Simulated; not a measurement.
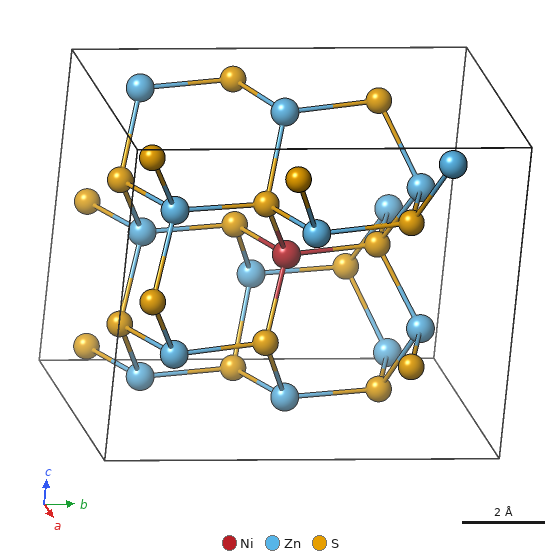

The figure gives a ball-and-stick picture of the atoms, viewed from a general direction. The parallelepiped is the supercell. The host is ZnS, in a cell of 30 sites, and the cell carries a charge of -1.

Name the defect and give its surroundings.

Nickel on a zinc site (a substitutional impurity). It is bonded to four S in a tetrahedral arrangement at about 2.3 Å.

Electronic-structure method: DFT PBE, scalar-relativistic, plane waves, PAW. Parameters: cutoff 420 eV, k-point mesh 2×2×2, Gaussian smearing of 0.01 eV, collinear spins.

Is a magnetic moment found?

Yes, 1.0 μB in the cell.

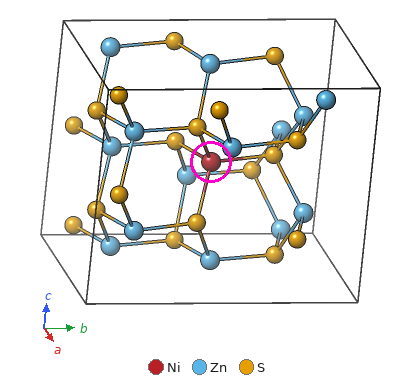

The same cell with a ring at the defect's site.

The atoms were relaxed in the host's cell with DFT PBE, scalar-relativistic, plane waves, PAW.

The PBE relaxation behind this (30 atoms in its input) took 40 s of wall time on 4 threads of AMD EPYC 9R45 (Zen 5), with a peak memory of 3.1 GiB. The machine was shared, and the program was a development build.
